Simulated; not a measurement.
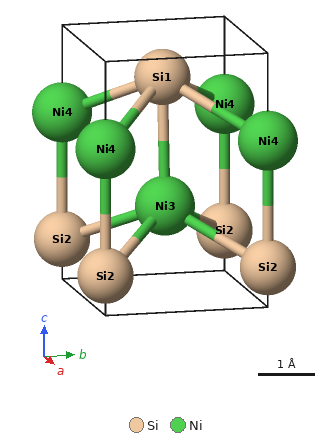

The input geometry of run 1 (ball-and-stick view of the cell of the calculation, set on other vectors, seen slightly off an axis; atoms are numbered from 1 in the order of the input). An atom can appear more than once, as a periodic image.

## What a change does: single-point calculation on NiSi

System: NiSi (4 atoms in the cell).
Method of run 1: DFT PBEsol, scalar-relativistic, plane waves, PAW, no spin polarisation.

The structure derives from an entry of the Crystallography Open Database. Text and figures count atoms from 1; the logs count them from 0 in places.

### Input file, run 1
```yaml
crystal:
  lattice:
    - [3.02662, 0.0, 0.0]
    - [0.0, 3.2735, 0.0]
    - [0.0, 0.0, 4.69776]
  atoms:
    - { symbol: Si, position: [0.5, 0.4389033145, 0.8423] }
    - { symbol: Si, position: [0.0, 0.0, 0.1577] }
    - { symbol: Ni, position: [0.5, 0.5, 0.34422] }
    - { symbol: Ni, position: [0.0, 0.0, 0.65578] }
basis:
  ecutwfc: 420
kpoints:
  mp_grid: { grid: [16, 14, 10] }
hamiltonian:
  xc: pbesol
scf:
  occupations: { method: gaussian, width: 0.15 }
output:
  forces: true
  stress: true
  eigenvalues: true
```

Command:
```bash
dft run input.yaml --threads 4 --pin off --max-ram 9216MiB --backend cpu --events-out ev --progress --plain --runs-dir out
```

Hardware: 4 threads of Arm Neoverse V2, 24 GiB of memory available, shared host.

### Output, shortened to warnings, some set-up lines, iterations and results (run 1)
```
Basis set: ecut = 420 eV, 915 PW (Γ), exchange–correlation on 48×48×64 points (8 copies of the dense FFT grid, shifted against one another)
Symmetry: 2 space group operations
k-points: 648 of 2240 (time reversal used)
Initial density: superposition of atomic densities (neutral atoms: chi_scale 0, normalization atom), corrected by the library's trained network
[...]
SCF iter   1: F=—  HF=-12854.977609 eV  |F-HF|=—  |Δ(HF+E_count)|=         —  Δρ=1.62e-2  dr2=6.41e-2  ethr=1.77e-3  ⟨swp⟩=5.1  Hψ=73361  notcnv=0
SCF iter   2: F=—  HF=-12854.967084 eV  |F-HF|=—  |Δ(HF+E_count)|=   1.05e-2  Δρ=3.72e-3  dr2=4.20e-3  ethr=1.46e-4  ⟨swp⟩=2.9  Hψ=37528  notcnv=0  defer=39
SCF iter   3: F=—  HF=-12854.966266 eV  |F-HF|=—  |Δ(HF+E_count)|=   8.18e-4  Δρ=1.25e-3  dr2=8.12e-4  ethr=9.54e-6  ⟨swp⟩=1.1  Hψ=17259  notcnv=0  defer=39
SCF iter   4: F=—  HF=-12854.966028 eV  |F-HF|=—  |Δ(HF+E_count)|=   2.38e-4  Δρ=3.59e-4  dr2=7.78e-5  ethr=1.85e-6  ⟨swp⟩=2.1  Hψ=24534  notcnv=0  defer=39
SCF iter   5: F=—  HF=-12854.966038 eV  |F-HF|=—  |Δ(HF+E_count)|=   9.93e-6  Δρ=7.30e-5  dr2=4.91e-6  ethr=1.77e-7  ⟨swp⟩=2.5  Hψ=26335  notcnv=0  defer=39
SCF iter   6: F=—  HF=-12854.966037 eV  |F-HF|=—  |Δ(HF+E_count)|=   6.35e-7  Δρ=2.06e-5  dr2=1.93e-7  ethr=1.12e-8  ⟨swp⟩=2.3  Hψ=25809  notcnv=0  defer=39
SCF iter   7: F=-12854.966037 eV  HF=-12854.966037 eV  |F-HF|=5.89e-9  |Δ(HF+E_count)|=  1.64e-11  Δρ=6.68e-6  dr2=1.81e-8  ethr=2.27e-10  ⟨swp⟩=6.7  Hψ=72814  notcnv=0
SCF 1 converged in 7 iterations: F = -12854.966037 eV  dr2 = 1.81e-8
SCF converged after 7 iterations
Free energy (F): -12854.966037 eV
Harris-Foulkes:  -12854.966037 eV  (|F-HF|=5.89e-9)
Internal energy: -12854.953811 eV  (E = F + TS)
E sigma→0 (E₀):  -12854.959924 eV
Entropy (-TS):   -0.012226 eV (-3.056 meV/atom)
Fermi energy:    15.588537 eV
--- Per-component energies (eV) ---
  E_band       = -615.245020
  E_kinetic    = 658.010400
  E_local      = -8959.371852  (includes V_loc(G=0)·N_el)
  E_nonlocal   = 1323.918794
  E_hartree    = 3868.993156
  E_xc         = -283.490754
  E_vxc        = -319.170714  (∫ρ·V_xc dr)
  E_paw        = -4189.961117  (= ΣΔE_a)
  E_vpaw       = -1056.611997  (= ΣTr[D̂ρ^β])
  E_aug_tail   = 0.001082  (compensation charges beyond the density's cutoff)
  E_ewald      = -5273.511218
  E_core_change = 0.457699  (= ΣΔE_core)
  E_smearing   = -0.012226  (= −TS)
  E_closure    = 0.000000  (closes the sum)
  Σ components = -12854.966037   (vs F -12854.966037, Δ=0.00e0)
--- Forces (eV/Å), atoms counted from 1 ---
  atom   1  Si     0.00000000     1.33661548     0.05432771
  atom   2  Si    -0.00000000    -0.41194349     0.15323422
  atom   3  Ni    -0.00000000    -0.12483601    -0.12717744
  atom   4  Ni    -0.00000000    -0.79984571    -0.08039590
  max |Σ_I F_I| component: 1.14e-5 eV/Å
--- Stress (GPa, compression-positive) ---
       -2.303237       0.000000       0.000000
        0.000000      -3.480784      -0.058903
        0.000000      -0.058903      -4.473892
  P = ⅓ Tr σ = -3.4193 GPa (-34.193 kbar)
```

The input of run 2 differs as follows (lines with − go, lines with + come):
```diff
-    - { symbol: Si, position: [0.5, 0.4389033145, 0.8423] }
+    - { symbol: Si, position: [0.5, 0.5534595998, 0.8423] }
```

What does this change do to the results?

With the same functional and potentials, run 2 lies 7.8 meV per atom lower. The pressure goes from −3.42 to −3.82 GPa. The largest force goes from 1.338 to 1.164 eV/Å. The number of SCF iterations is the same.

### Output, shortened to warnings, some set-up lines, iterations and results (run 2)
```
Basis set: ecut = 420 eV, 915 PW (Γ), exchange–correlation on 48×48×64 points (8 copies of the dense FFT grid, shifted against one another)
Symmetry: 2 space group operations
k-points: 648 of 2240 (time reversal used)
Initial density: superposition of atomic densities (neutral atoms: chi_scale 0, normalization atom), corrected by the library's trained network
[...]
SCF iter   1: F=—  HF=-12855.008951 eV  |F-HF|=—  |Δ(HF+E_count)|=         —  Δρ=1.62e-2  dr2=6.43e-2  ethr=1.77e-3  ⟨swp⟩=5.1  Hψ=73203  notcnv=0
SCF iter   2: F=—  HF=-12854.998372 eV  |F-HF|=—  |Δ(HF+E_count)|=   1.06e-2  Δρ=3.74e-3  dr2=4.28e-3  ethr=1.46e-4  ⟨swp⟩=2.9  Hψ=37577  notcnv=0  defer=40
SCF iter   3: F=—  HF=-12854.997526 eV  |F-HF|=—  |Δ(HF+E_count)|=   8.46e-4  Δρ=1.26e-3  dr2=8.38e-4  ethr=9.72e-6  ⟨swp⟩=1.1  Hψ=17321  notcnv=0  defer=40
SCF iter   4: F=—  HF=-12854.997279 eV  |F-HF|=—  |Δ(HF+E_count)|=   2.48e-4  Δρ=3.65e-4  dr2=8.01e-5  ethr=1.91e-6  ⟨swp⟩=2.1  Hψ=24560  notcnv=0  defer=41
SCF iter   5: F=—  HF=-12854.997287 eV  |F-HF|=—  |Δ(HF+E_count)|=   8.59e-6  Δρ=7.35e-5  dr2=4.98e-6  ethr=1.82e-7  ⟨swp⟩=2.5  Hψ=26316  notcnv=0  defer=40
SCF iter   6: F=—  HF=-12854.997286 eV  |F-HF|=—  |Δ(HF+E_count)|=   6.30e-7  Δρ=2.08e-5  dr2=1.97e-7  ethr=1.13e-8  ⟨swp⟩=2.3  Hψ=25706  notcnv=0  defer=40
SCF iter   7: F=-12854.997286 eV  HF=-12854.997286 eV  |F-HF|=6.55e-9  |Δ(HF+E_count)|=  9.82e-11  Δρ=6.89e-6  dr2=1.90e-8  ethr=2.27e-10  ⟨swp⟩=6.7  Hψ=72967  notcnv=0
SCF 1 converged in 7 iterations: F = -12854.997286 eV  dr2 = 1.90e-8
SCF converged after 7 iterations
Free energy (F): -12854.997286 eV
Harris-Foulkes:  -12854.997286 eV  (|F-HF|=6.55e-9)
Internal energy: -12854.985097 eV  (E = F + TS)
E sigma→0 (E₀):  -12854.991192 eV
Entropy (-TS):   -0.012189 eV (-3.047 meV/atom)
Fermi energy:    15.590074 eV
--- Per-component energies (eV) ---
  E_band       = -615.086292
  E_kinetic    = 657.873039
  E_local      = -8957.995557  (includes V_loc(G=0)·N_el)
  E_nonlocal   = 1323.821583
  E_hartree    = 3868.441877
  E_xc         = -283.452971
  E_vxc        = -319.124192  (∫ρ·V_xc dr)
  E_paw        = -4189.915297  (= ΣΔE_a)
  E_vpaw       = -1056.538903  (= ΣTr[D̂ρ^β])
  E_aug_tail   = 0.001081  (compensation charges beyond the density's cutoff)
  E_ewald      = -5274.216551
  E_core_change = 0.457699  (= ΣΔE_core)
  E_smearing   = -0.012189  (= −TS)
  E_closure    = 0.000000  (closes the sum)
  Σ components = -12854.997286   (vs F -12854.997286, Δ=0.00e0)
--- Forces (eV/Å), atoms counted from 1 ---
  atom   1  Si    -0.00000000    -1.16371961     0.03667988
  atom   2  Si     0.00000000     0.36038867     0.12158398
  atom   3  Ni     0.00000000     0.10927288    -0.12518098
  atom   4  Ni     0.00000000     0.69406827    -0.03309650
  max |Σ_I F_I| component: 1.36e-5 eV/Å
--- Stress (GPa, compression-positive) ---
       -2.976483       0.000000       0.000000
        0.000000      -3.804019       0.072533
        0.000000       0.072534      -4.692115
  P = ⅓ Tr σ = -3.8242 GPa (-38.242 kbar)
```

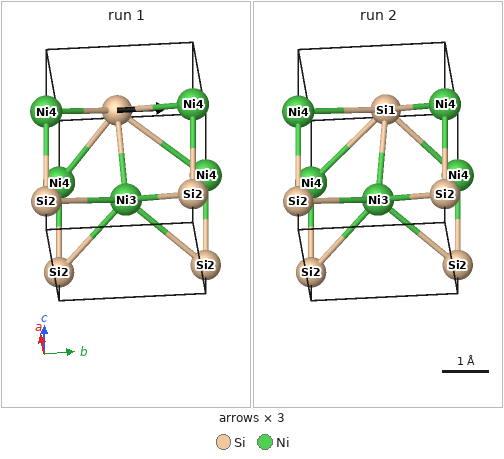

The two input geometries at one scale (ball-and-stick view of the cell of the calculation, seen at an oblique angle). The black arrows on the first give the shifts of the atoms relative to the cell, magnified 3 times. The atom that moves furthest is Si1 (0.37 Å). Ni stays in place. The lattice vectors keep their values. Among the contacts that change: Si1–Ni4 2.536 → 2.279 Å, Si1–Si2 2.803 → 2.573 Å.

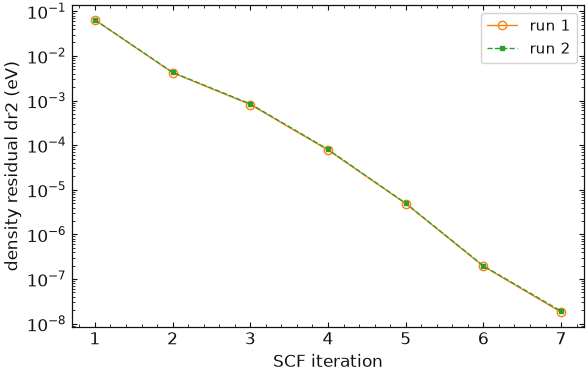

Convergence of the two runs: density residual dr2 against the SCF iteration. Run 1 takes 7 iterations in all, and run 2 takes 7.

### The two runs side by side

| quantity | run 1 | run 2 |
| --- | --- | --- |
| outcome | converged | converged |
| free energy per atom (eV) | −3213.7415 | −3213.7493 |
| energy per atom, smearing taken to zero (eV) | −3213.7400 | −3213.7478 |
| gap on the mesh (eV) | 0.00 | 0.00 |
| pressure (GPa) | −3.42 | −3.82 |
| largest force (eV/Å) | 1.338 | 1.164 |
| SCF iterations | 7 | 7 |
| irreducible k-points | 648 | 648 |
| plane waves at Γ | 915 | 915 |
| wall time (shared host) | 18 s | 14 s |

For both runs: The run has no spin polarisation, so a magnetic state may lie lower.
